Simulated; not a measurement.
**Run report: GaC$_{53}$ (charge −1), geometry relaxation (part 4 of 4)**

GaC$_{53}$ (defect cell, 54 atoms in the cell, total charge −1); DFT, PBE, plane-wave PAW, default files, scalar-relativistic, no spin polarisation; cutoff 420 eV, 3×3×3 k-mesh, Fermi–Dirac smearing of 0.01 eV. The structure derives from an entry of the Crystallography Open Database. It belongs to a series of runs on one base structure; here: Ga on a C site, charge -1, ions relaxed.

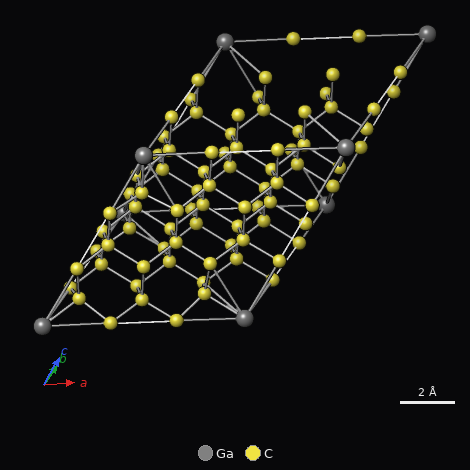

The geometry at step 6 of the log (ball-and-stick view of the cell of the calculation, seen at an oblique angle).

Warnings of the run: the SCF threshold is looser than advised for the printed stress.

Timing: the run behind this (54 atoms in its input) took 2.3 min of wall time on one thread of Arm Neoverse V1, with a peak memory of 0.76 GiB. The host was shared with other jobs. The program was a development build.
